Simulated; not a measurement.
```
Y Ni
1.0
     4.88000    0.00000    0.00000
    -2.44000    4.22620    0.00000
     0.00000    0.00000    3.98000
Y Ni
1 5
Direct
  0.00000 0.00000 0.00000
  0.50000 0.00000 0.50000
  0.50000 0.50000 0.50000
  0.00000 0.50000 0.50000
  0.33333 0.66667 0.00000
  0.66667 0.33333 0.00000
```

Space group P6/mmm; the calculation finds a residual pressure of about −7 GPa at this fixed cell; spin-polarised. Net moment 1.5 μB in the 6-atom cell of the calculation; other magnetic orders weren't tried.

Theory: DFT PBEsol, scalar-relativistic, plane waves, PAW.

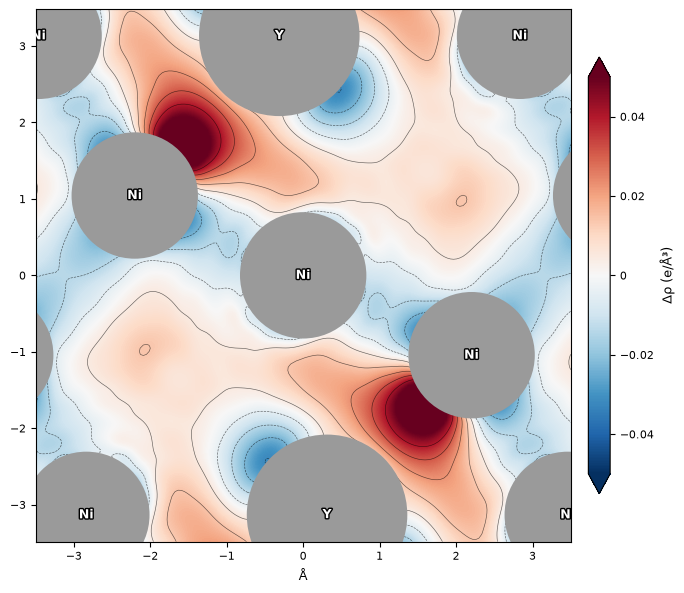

YNi5. Density of the crystal less the densities of its Y sublattice and of the rest (Ni), each computed alone with the atoms in place (the rest with spin, the Y sublattice without): a map on the (111) plane of the conventional cell, with grey discs over the atomic cores. Cores are masked to 1.0 Å (Y) and 0.8 Å (Ni).

In a PAW calculation such maps are meaningful between the atoms, not at the nuclei.

Q: Which way does charge flow, and where does it go?

A: Over the whole cell, outside the masked cores, the largest gain lies at the edge of the masked core of Ni, and the largest loss lies at the edge of the masked core of Y.
About 0.7 e is rearranged for each Y atom.
By Bader's partition Y carries +1.64 e, so it gives electrons to the rest. Among metals such charges hang on how the charge between the atoms is shared out.

Q: How much energy binds the Y sublattice to the rest, with both frozen?

A: E(crystal) − E(Y sublattice) − E(rest) is −8.5 eV for each Y atom (negative: bound). The references are the frozen sublattices, not the elements, so this isn't a formation energy. A moment in a sublattice run without spin would make it less negative.

Cost: 3 timed runs behind this took 2.1 to 50 s of wall time each, on 2 threads of Arm Neoverse V2. Launch command: `dft run input.yaml --threads 2 --pin off --max-ram 4096MiB --backend cpu --events-out ev --progress --plain --runs-dir out`. The hosts were shared with other jobs. The program was a development build.
